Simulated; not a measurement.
Run report: Si$_{12}$HO$_{24}$, geometry relaxation (part 4 of 4)

Continued. System: Si$_{12}$HO$_{24}$ (defect cell, 37 atoms in the cell). Method: DFT PBEsol, scalar-relativistic, plane waves, PAW, PAW set soft_1, spin-polarised; cutoff 420 eV, 2×2×1 k-mesh, Fermi–Dirac smearing of 0.05 eV, collinear spins. The structure derives from an entry of the Crystallography Open Database. It belongs to a series of runs on one base structure; here: start relaxed.

Trajectory as extended XYZ, continued
```
37
Lattice="-2.4585 4.2582 5.4100 4.9170 0.0000 5.4100 4.9170 8.5165 0.0000" Properties=species:S:1:pos:R:3:forces:R:3 step=13 energy=-20972.48853
Si    7.2141    8.5776    3.5993    0.0087  -0.0059   0.0185
Si    3.8111    2.0516    7.2373   -0.0009   0.0066  -0.0004
Si    1.3409    2.3379    0.0118    0.0254   0.0002   0.0062
O     6.2917    9.7394    4.2450    0.0018   0.0085   0.0025
O     0.3760    1.8445    1.2155   -0.0052  -0.0008   0.0018
O     0.7850    4.9070    7.8292   -0.0003  -0.0203   0.0050
O     0.8186    3.7298    4.8121    0.0087  -0.0051  -0.0061
O     0.3683    6.8357    6.0170   -0.0082  -0.0009   0.0051
O     3.8291    3.1550    8.4266   -0.0080  -0.0139   0.0020
Si    4.7883    4.3051    3.5951   -0.0369   0.0488  -0.0117
Si    6.2649    6.2683    7.2050    0.0535  -0.0120  -0.0214
Si    3.7819    6.5516   -0.0305   -0.0089   0.0013   0.0040
O     3.8268    5.4543    4.2130   -0.0092   0.0028   0.0017
O     2.8106    6.0000    1.1469    0.0157  -0.0001  -0.0058
O     3.2278    9.2089    7.8181   -0.0196  -0.0162   0.0333
O     3.2889    7.9717    4.8164   -0.0067   0.0231  -0.0070
O     2.7984   11.0876    5.9896    0.0130   0.0091   0.0038
O     6.3923    7.3801    8.3793   -0.0126  -0.0193  -0.0287
Si   -0.1362    4.3086    3.6352   -0.0013   0.0147   0.0028
Si    1.3366    6.2915    7.2015    0.0159   0.0215  -0.0230
Si    3.8016    6.5522    5.4050   -0.0138  -0.0030  -0.0204
O     3.8210    5.4449    9.6872   -0.0098   0.0128  -0.0096
O     2.7990    6.0136    6.5635    0.0106  -0.0098   0.0075
O     0.8020    4.8900    2.4449   -0.0065   0.0180  -0.0054
O     5.7186    3.7373    4.8032   -0.0123  -0.0141   0.0194
O     5.2908    6.7773    6.0062    0.0124  -0.0153  -0.0021
O     3.8520    3.1387    2.9776    0.0238   0.0036   0.0097
Si    2.3781    8.5566    3.6079   -0.0109   0.0000   0.0287
Si    3.7685   10.5972    7.1923    0.0020  -0.0176  -0.0060
Si    1.3386    2.3281    5.4316    0.0032  -0.0004   0.0036
O     6.3149    9.7045    9.6031   -0.0005   0.0023   0.0040
O     5.2566   10.3411    6.6072    0.0064   0.0070  -0.0011
O     3.3288    9.1507    2.4387   -0.0013   0.0157  -0.0082
O     8.1411    7.9420    4.7680   -0.0054   0.0142  -0.0025
O     2.8147    2.5491    6.0576    0.0062  -0.0021  -0.0068
O     6.2412    7.4558    2.9567    0.0076   0.0068   0.0067
H     4.1824    7.2177    8.1138   -0.0364  -0.0603  -0.0001
37
Lattice="-2.4585 4.2582 5.4100 4.9170 0.0000 5.4100 4.9170 8.5165 0.0000" Properties=species:S:1:pos:R:3:forces:R:3 step=14 energy=-20972.49255
Si    7.2297    8.5819    3.6074   -0.0298  -0.0088  -0.0168
Si    3.8099    2.0614    7.2421   -0.0016  -0.0172   0.0196
Si    1.3384    2.3392    0.0248   -0.0187   0.0564   0.0258
O     6.3053    9.7479    4.2435    0.0015   0.0039   0.0059
O     0.3792    1.8476    1.2337    0.0211  -0.0072  -0.0063
O     0.8007    4.9042    7.8330    0.0115   0.0053  -0.0098
O     0.8284    3.7386    4.8042    0.0049  -0.0121   0.0071
O     0.3692    6.8359    6.0211    0.0035  -0.0098  -0.0035
O     3.8253    3.1644    8.4317    0.0044   0.0128   0.0067
Si    4.8022    4.3044    3.5933    0.0267  -0.0148  -0.0068
Si    6.2555    6.2830    7.1954    0.0067   0.0077  -0.0050
Si    3.7873    6.5604   -0.0155    0.0212   0.0011  -0.0216
O     3.8309    5.4579    4.1848   -0.0425  -0.0088  -0.0187
O     2.8119    6.0171    1.1615   -0.0017  -0.0188   0.0022
O     3.2729    9.2001    7.8386   -0.0178  -0.0172  -0.0226
O     3.2695    7.9639    4.8020    0.0093  -0.0174   0.0272
O     2.8064   11.0794    6.0078   -0.0377  -0.0001  -0.0199
O     6.3545    7.4142    8.3523   -0.0127  -0.0142   0.0419
Si   -0.1386    4.3191    3.6376    0.0262  -0.0537  -0.0159
Si    1.3493    6.2854    7.1932   -0.0853  -0.0010   0.0296
Si    3.7988    6.5472    5.3820    0.0793   0.0465  -0.0153
O     3.8124    5.4420    9.7036   -0.0044   0.0163   0.0020
O     2.7996    5.9930    6.5364    0.0138  -0.0201  -0.0006
O     0.7912    4.9093    2.4450   -0.0056   0.0000   0.0131
O     5.7072    3.7385    4.8212    0.0408  -0.0700   0.0248
O     5.2912    6.7726    5.9806   -0.0786  -0.0067  -0.0100
O     3.8787    3.1346    2.9655   -0.0146   0.0031  -0.0124
Si    2.3575    8.5653    3.6033   -0.0183   0.0295  -0.0506
Si    3.7864   10.5942    7.2046    0.0349   0.0284   0.0138
Si    1.3501    2.3387    5.4283   -0.0148  -0.0089   0.0127
O     6.3074    9.7149    9.6153   -0.0007   0.0226   0.0293
O     5.2721   10.3519    6.6079    0.0289   0.0182  -0.0334
O     3.3141    9.1648    2.4405   -0.0007   0.0021   0.0108
O     8.1539    7.9548    4.7829    0.0213   0.0019   0.0083
O     2.8279    2.5602    6.0512   -0.0137   0.0237  -0.0170
O     6.2581    7.4567    2.9670    0.0133  -0.0040  -0.0031
H     4.0710    7.0583    8.1001    0.0300   0.0313   0.0087
37
Lattice="-2.4585 4.2582 5.4100 4.9170 0.0000 5.4100 4.9170 8.5165 0.0000" Properties=species:S:1:pos:R:3:forces:R:3 step=16 energy=-20972.49489
Si    7.2301    8.5808    3.6067   -0.0039  -0.0046   0.0010
Si    3.8098    2.0573    7.2402   -0.0017  -0.0036  -0.0006
Si    1.3362    2.3352    0.0210    0.0006   0.0003   0.0033
O     6.3049    9.7452    4.2442    0.0004   0.0010  -0.0007
O     0.3780    1.8397    1.2293    0.0015  -0.0007   0.0003
O     0.7965    4.9029    7.8289    0.0005   0.0017  -0.0019
O     0.8295    3.7361    4.8043   -0.0001   0.0004  -0.0020
O     0.3658    6.8347    6.0181   -0.0004   0.0007  -0.0016
O     3.8293    3.1583    8.4314    0.0014   0.0006   0.0008
Si    4.7971    4.3027    3.5910   -0.0003   0.0064   0.0014
Si    6.2555    6.2817    7.1981    0.0023   0.0063   0.0057
Si    3.7892    6.5647   -0.0157   -0.0004  -0.0036  -0.0001
O     3.8272    5.4565    4.1873   -0.0004   0.0012   0.0007
O     2.8105    6.0201    1.1589   -0.0022   0.0003   0.0003
O     3.2610    9.1996    7.8301   -0.0008  -0.0051   0.0022
O     3.2727    7.9670    4.8030   -0.0005   0.0008   0.0011
O     2.8066   11.0856    6.0090   -0.0010   0.0002  -0.0006
O     6.3562    7.4054    8.3646    0.0006  -0.0024  -0.0042
Si   -0.1357    4.3143    3.6355    0.0002  -0.0006   0.0010
Si    1.3430    6.2862    7.1925    0.0035  -0.0015   0.0000
Si    3.7975    6.5489    5.3838    0.0016  -0.0009   0.0003
O     3.8150    5.4401    9.6977   -0.0004  -0.0019   0.0008
O     2.7969    5.9976    6.5393    0.0008   0.0013   0.0025
O     0.7942    4.9047    2.4434   -0.0005  -0.0012   0.0011
O     5.7049    3.7319    4.8155    0.0005   0.0031   0.0041
O     5.2862    6.7733    5.9878   -0.0016   0.0011   0.0023
O     3.8683    3.1360    2.9645   -0.0018  -0.0003  -0.0010
Si    2.3569    8.5655    3.6047    0.0014  -0.0022  -0.0056
Si    3.7866   10.5937    7.2038   -0.0010   0.0021   0.0012
Si    1.3507    2.3369    5.4281   -0.0014  -0.0036  -0.0002
O     6.3098    9.7174    9.6172   -0.0019   0.0006   0.0003
O     5.2718   10.3504    6.6062    0.0025  -0.0007   0.0002
O     3.3091    9.1615    2.4369   -0.0007   0.0013   0.0008
O     8.1605    7.9601    4.7815   -0.0009   0.0017  -0.0029
O     2.8277    2.5622    6.0511    0.0017   0.0019   0.0001
O     6.2625    7.4495    2.9721    0.0014  -0.0001   0.0006
H     4.1033    7.0996    8.1160    0.0017   0.0020  -0.0093
37
Lattice="-2.4585 4.2582 5.4100 4.9170 0.0000 5.4100 4.9170 8.5165 0.0000" Properties=species:S:1:pos:R:3:forces:R:3 step=17 energy=-20972.49489
Si    7.2301    8.5808    3.6067   -0.0042  -0.0044   0.0010
Si    3.8098    2.0573    7.2402   -0.0019  -0.0037  -0.0008
Si    1.3362    2.3352    0.0210    0.0007   0.0000   0.0033
O     6.3049    9.7452    4.2442    0.0005   0.0004  -0.0008
O     0.3780    1.8397    1.2293    0.0013  -0.0009   0.0003
O     0.7965    4.9029    7.8289    0.0002   0.0014  -0.0016
O     0.8295    3.7361    4.8043   -0.0007   0.0008  -0.0022
O     0.3658    6.8347    6.0181   -0.0006   0.0008  -0.0019
O     3.8293    3.1583    8.4314    0.0011   0.0000   0.0004
Si    4.7971    4.3027    3.5910   -0.0002   0.0063   0.0016
Si    6.2555    6.2817    7.1981    0.0026   0.0061   0.0058
Si    3.7892    6.5647   -0.0157   -0.0003  -0.0037  -0.0003
O     3.8272    5.4565    4.1873   -0.0002   0.0013   0.0009
O     2.8105    6.0201    1.1589   -0.0025   0.0005   0.0004
O     3.2610    9.1996    7.8301   -0.0008  -0.0049   0.0025
O     3.2727    7.9670    4.8030    0.0000   0.0008   0.0009
O     2.8066   11.0856    6.0090   -0.0003   0.0002   0.0000
O     6.3562    7.4054    8.3646    0.0007  -0.0024  -0.0047
Si   -0.1357    4.3143    3.6355    0.0005  -0.0008   0.0013
Si    1.3430    6.2862    7.1925    0.0032  -0.0016  -0.0002
Si    3.7975    6.5489    5.3838    0.0016  -0.0007   0.0002
O     3.8150    5.4401    9.6977   -0.0006  -0.0020   0.0006
O     2.7969    5.9976    6.5393    0.0007   0.0013   0.0026
O     0.7942    4.9047    2.4434   -0.0003  -0.0011   0.0005
O     5.7049    3.7319    4.8155   -0.0002   0.0039   0.0033
O     5.2862    6.7733    5.9878   -0.0006   0.0008   0.0024
O     3.8683    3.1360    2.9645   -0.0019  -0.0001  -0.0009
Si    2.3569    8.5655    3.6047    0.0013  -0.0017  -0.0056
Si    3.7866   10.5937    7.2038   -0.0005   0.0025   0.0009
Si    1.3507    2.3369    5.4281   -0.0017  -0.0038   0.0000
O     6.3098    9.7174    9.6172   -0.0014  -0.0001  -0.0002
O     5.2718   10.3504    6.6062    0.0015  -0.0009   0.0008
O     3.3091    9.1615    2.4369   -0.0005   0.0012   0.0009
O     8.1605    7.9601    4.7815   -0.0011   0.0016  -0.0029
O     2.8277    2.5622    6.0511    0.0019   0.0016   0.0003
O     6.2625    7.4495    2.9721    0.0014   0.0000   0.0007
H     4.1033    7.0996    8.1160    0.0015   0.0016  -0.0096
```

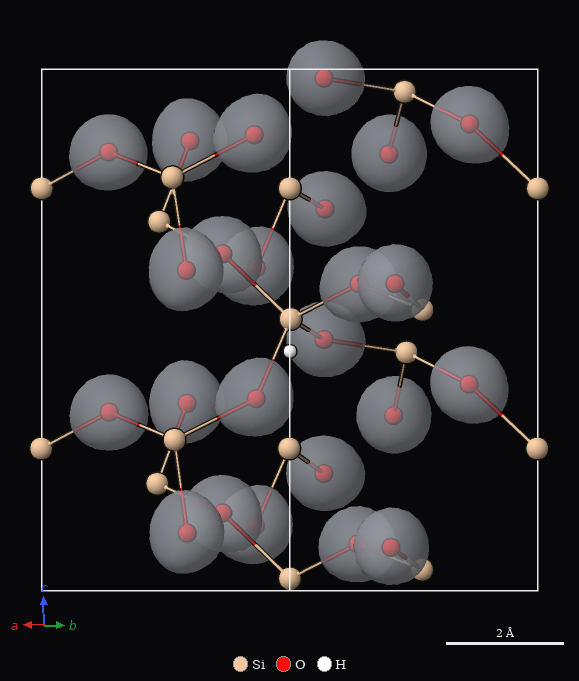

*Isosurface of the valence pseudo-density at 1.5 e/Å³ (grey), seen along [110]. Sticks mark near contacts. The outline is the calculation cell.*

At this value the density breaks into separate islands; it holds about 50 % of the electrons treated as valence. It is pinched off along the Si–O (1.62 Å), O–H (2.28 Å) and O–H (2.33 Å) contacts. On the grid the lowest density along these lines, outside the cores, is 1 e/Å³ (Si–O, 1.62 Å), 0.13 e/Å³ (O–H, 2.28 Å) and 0.12 e/Å³ (O–H, 2.33 Å). In a PAW calculation such maps are meaningful between the atoms, not at the nuclei.

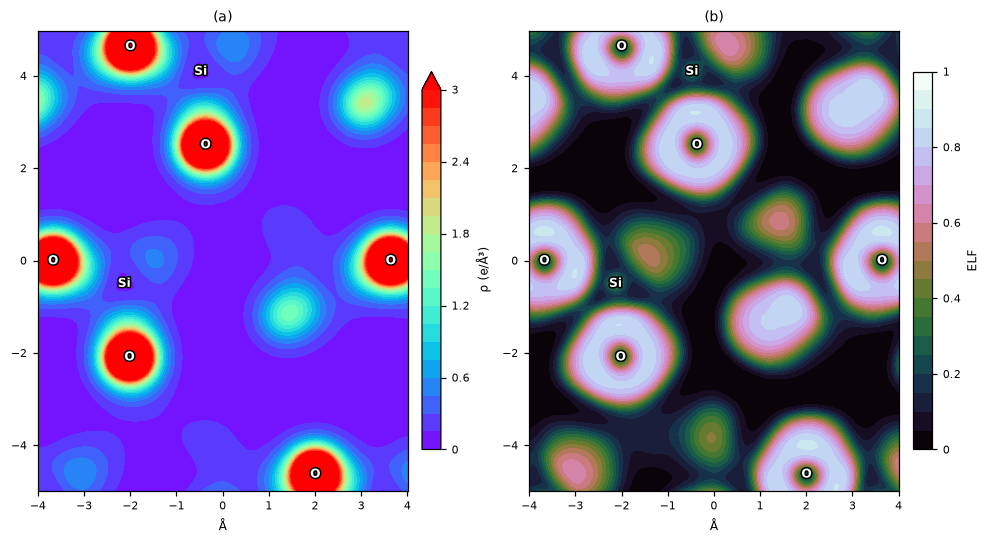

*(a) valence electron density; (b) ELF on the (100) plane of the calculation cell.*

The section cuts through O and Si sites. Si–O (1.62 Å): the density is about 1.2 e/Å³ at the midpoint; the ELF peaks at about 0.85 between the atoms, which marks a polar covalent bond. Away from the nuclei the density in this plane falls to 0.008 e/Å³ at its lowest.

The run was set up as follows.

Input
```yaml
crystal:
  lattice:
    - [-2.4585, 4.258247, 5.41]
    - [4.917, 0.0, 5.41]
    - [4.917, 8.516494, 0.0]
  atoms:
    - { symbol: Si, position: [0.0982333, 0.5684333, 0.9508833] }
    - { symbol: Si, position: [0.4017667, 0.9315667, 0.0342167] }
    - { symbol: Si, position: [0.0, 0.0, 0.2649] }
    - { symbol: O, position: [0.3197832, 0.4662833, 0.9737084] }
    - { symbol: O, position: [0.1802168, 0.0337167, 0.1167416] }
    - { symbol: O, position: [0.9332166, 0.5195166, 0.1066417] }
    - { symbol: O, position: [0.5739001, 0.3067001, 0.1398] }
    - { symbol: O, position: [0.9260999, 0.1932999, 0.3301] }
    - { symbol: O, position: [0.5667834, 0.9804834, 0.0830083] }
    - { symbol: Si, position: [0.0982333, 0.5684333, 0.4508833] }
    - { symbol: Si, position: [0.4017667, 0.9315667, 0.5342167] }
    - { symbol: Si, position: [0.0, 0.0, 0.7649] }
    - { symbol: O, position: [0.3197832, 0.4662832, 0.4737084] }
    - { symbol: O, position: [0.1802167, 0.0337168, 0.6167416] }
    - { symbol: O, position: [0.9332166, 0.5195166, 0.6066417] }
    - { symbol: O, position: [0.5739001, 0.3067001, 0.6398] }
    - { symbol: O, position: [0.9260999, 0.1932999, 0.8301] }
    - { symbol: O, position: [0.5667834, 0.9804834, 0.5830083] }
    - { symbol: Si, position: [0.5982333, 0.0684333, 0.2008833] }
    - { symbol: Si, position: [0.9017667, 0.4315667, 0.2842167] }
    - { symbol: Si, position: [0.5, 0.5, 0.5149] }
    - { symbol: O, position: [0.8197832, 0.9662833, 0.2237084] }
    - { symbol: O, position: [0.6802167, 0.5337168, 0.3667416] }
    - { symbol: O, position: [0.4332166, 0.0195166, 0.3566417] }
    - { symbol: O, position: [0.0739001, 0.8067001, 0.3898] }
    - { symbol: O, position: [0.4260999, 0.6932999, 0.5801] }
    - { symbol: O, position: [0.0667834, 0.4804834, 0.3330083] }
    - { symbol: Si, position: [0.5982333, 0.0684333, 0.7008833] }
    - { symbol: Si, position: [0.9017667, 0.4315667, 0.7842167] }
    - { symbol: Si, position: [0.5, 0.5, 0.0149] }
    - { symbol: O, position: [0.8197833, 0.9662832, 0.7237084] }
    - { symbol: O, position: [0.6802167, 0.5337168, 0.8667416] }
    - { symbol: O, position: [0.4332166, 0.0195166, 0.8566417] }
    - { symbol: O, position: [0.0739001, 0.8067001, 0.8898] }
    - { symbol: O, position: [0.4260999, 0.6932999, 0.0801] }
    - { symbol: O, position: [0.0667834, 0.4804834, 0.8330083] }
    - { symbol: H, position: [0.7432104, 0.751775, 0.6821481], spin: 1.0 }
magnetization:
  spin_polarized: true
basis:
  ecutwfc: 420.0
kpoints:
  mp_grid: { grid: [2, 2, 1] }
hamiltonian:
  xc: pbesol
  pseudopotentials: { kind: paw, paw: { folder: soft_1 } }
scf:
  occupations: { method: fermi_dirac, width: 0.05 }
  lower_state_search: "off"
relax:
  f_tol: 0.08
  max_steps: 25
  adjacent_minimum: "off"
output:
  write_density: true
  write_potential: true
  elf: true
  volumetric_format: npy
```

Launched with:
```bash
dft run input.yaml --threads 2 --pin off --max-ram 5120MiB --backend cpu --events-out ev --progress --plain --runs-dir out
```

Summary

```json
{"quantity": "outcome", "value": "converged"}
{"quantity": "electrons treated", "value": "193"}
{"quantity": "free energy", "value": "−20972.4949 eV"}
{"quantity": "Fermi energy", "value": "5.698 eV"}
{"quantity": "gap on the k-point mesh", "value": "2.74 eV"}
{"quantity": "net moment of the cell", "value": "1.00 μB"}
{"quantity": "integrated absolute moment", "value": "1.04 μB"}
{"quantity": "final volume", "value": "453.09 Å³"}
{"quantity": "largest force (length of the vector) at the end", "value": "0.010 eV/Å"}
{"quantity": "hardware", "value": "2 threads of Arm Neoverse V2, 24 GiB of memory available, shared host"}
{"quantity": "wall time", "value": "4 min (CPU time 7.9 min)"}
{"quantity": "peak memory", "value": "1.1 GiB"}
```

Notes

Warnings of the run: the PAW datasets were made with another functional. The mesh needn't hold the band edges, so the true gap of this method can differ. The k-point mesh may be coarse for a cell of this size, so the results may not be converged.
